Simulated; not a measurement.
The coordinates of a crystal:

```yaml
crystal:
  lattice:
    - [3.05857, 0.00000, 0.00000]
    - [0.00000, 5.09761, 0.00000]
    - [0.00000, 0.00000, 4.56777]
  atoms:
    - { symbol: Ti, position: [0.50000, 0.17340, 0.75000] }
    - { symbol: Ti, position: [0.50000, 0.82660, 0.25000] }
    - { symbol: Ti, position: [0.00000, 0.67340, 0.75000] }
    - { symbol: Ti, position: [0.00000, 0.32660, 0.25000] }
```

> Summarise the structure in words.

The element is titanium. Symmetry: Cmcm (No. 63), base-centred orthorhombic lattice. The cell holds four atoms. Ti bonds to twelve Ti in a distorted anticuboctahedral arrangement at 2.86 to 3.06 Å. The bonds build a three-dimensional framework.

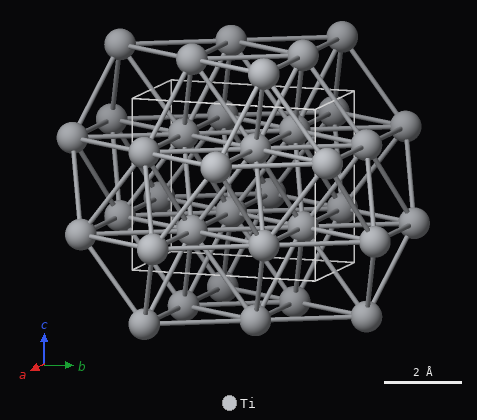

Ball-and-stick representation of a periodic structure, projected slightly off an axis. The lines enclose the conventional unit cell; boundary atoms appear with their images. Bonds that leave the box are completed with the atoms at their other ends.

Origin of the cell: a structure based on an entry of the Crystallography Open Database. The cell was then strained or its atoms displaced on purpose. It went into a calculation with the program.

Cost: a run of the PBE single point behind this (10 atoms in its input) needed 16 s of wall time on 8 threads of Arm Neoverse V1, with a peak memory of 1.4 GiB. Command: `dft run input.yaml --threads 8 --pin off --max-ram 20480MiB --backend cpu --events-out ev --progress --plain --runs-dir out`. The host was shared, and the program was a development build.
